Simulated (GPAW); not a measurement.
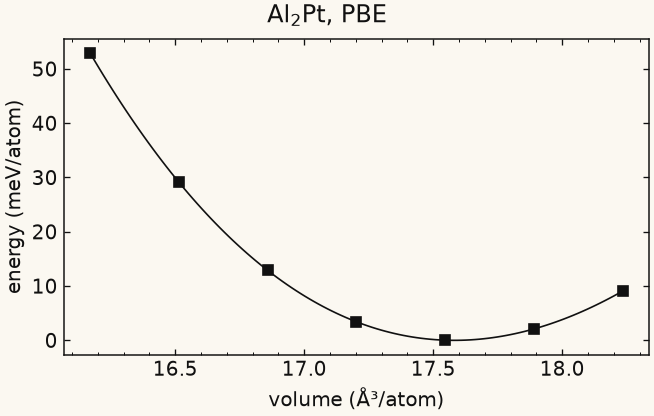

The picture above shows the energy against volume for Al₂Pt, space group Fm-3m (No. 225).

The given structure:
```
Pt Al
1.0
     0.00000    2.95500    2.95500
     2.95500    0.00000    2.95500
     2.95500    2.95500    0.00000
Pt Al
1 2
Cartesian
  0.0000 0.0000 0.0000
  4.4325 4.4325 4.4325
  1.4775 1.4775 1.4775
```

How it was computed, with GPAW 26.7.0: PAW DFT in plane waves, on a grid or in atomic orbitals, no spin polarisation; energies at scaled volumes of the given cell, shape and fractions fixed, counted from the fit's minimum, third-order Birch-Murnaghan fit. Level: PBE.

k mesh 8×8×8; occupations Fermi–Dirac; smearing width 0.05 eV; potentials GPAW PAW data sets (gpaw data 1.2.1); wave cutoff 600 eV; program settings basis pw.

From this curve and the settings, what does the calculation give for the pressure at the same points?

The pressure falls from 12.94 GPa at volume 16.17 Å³/atom to −4.32 GPa at 18.23 Å³/atom, and changes sign near 17.58 Å³/atom.

```
volume (Å³/atom)  pressure (GPa)
           16.17           12.94
           16.51            9.24
           16.86            5.91
           17.20            2.93
           17.55            0.25
           17.89           -2.16
           18.23           -4.32
```

Caveats: spin-orbit coupling left out, heavy elements.

The PBE equation of state behind this (3 atoms in its input) took 2.2 min of wall time on one thread of Arm Neoverse V2. The host was shared with other jobs.
